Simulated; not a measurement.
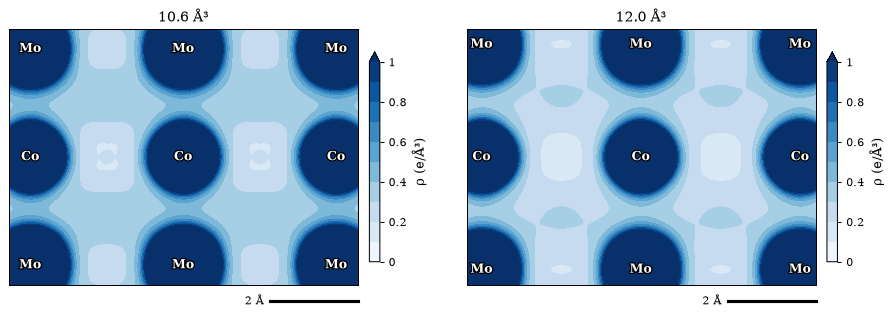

Co$_{3}$Mo. The valence pseudo-density of cells scaled evenly to different volumes (given per atom above each panel), on the (101) plane of each (indices in the axes of the cell below), at one length scale and on one colour scale.

A structure from a database of computed crystals, not necessarily the ambient phase; the program warned that a starting moment wasn't kept; spin-polarised.

Method: Kohn-Sham DFT of a periodic cell, r2SCAN, built-in PAW.

Core electrons are frozen (PAW), and the valence fields are smoothed inside the atomic spheres.

The largest cell:

```xyz
4
Lattice="3.6325 0.0000 0.0000 0.0000 3.6325 0.0000 0.0000 0.0000 3.6325" Properties=species:S:1:pos:R:3 pbc="T T T"
Mo    0.0000    0.0000    0.0000
Co    0.0000    1.8163    1.8163
Co    1.8163    0.0000    1.8163
Co    1.8163    1.8163    0.0000
```

| volume (Å³/atom) | Co–Mo contact in the plane (Å) | ρ at its midpoint (e/Å³) | pressure (GPa) | largest moment (μB) | 
| --- | --- | --- | --- | --- |
| 10.63 | 2.468 | 0.450 | 19.1 | 0.47 | 
| 11.76 | 2.552 | ? | ? | ? | 
| 11.98 | 2.569 | 0.378 | −13.9 | 0.62 | 

> What values belong in the row with question marks?

Over the known rows ln ρ falls by 1.73 per Å of Co–Mo distance (the line through the two), which gives 0.389 e/Å³ at 2.552 Å; the calculation gives 0.388 e/Å³. For the pressure, a straight line in volume between the neighbouring rows gives −8.5 GPa; the calculation gives −9.8, lower because pressure rises ever faster on compression. For the largest moment, a straight line in volume between the neighbouring rows gives 0.60 μB; the calculation gives 0.60.

Run times: 3 timed runs behind this (r2SCAN single point; inputs of 4 atoms) took 36 to 43 s of wall time each, on 2 threads of Arm Neoverse V1. Launch command: `dft run input.yaml --threads 2 --pin off --max-ram 5632MiB --backend cpu --events-out ev --progress --plain --runs-dir out`. The hosts were shared, so the times are rough. The program was a development build.
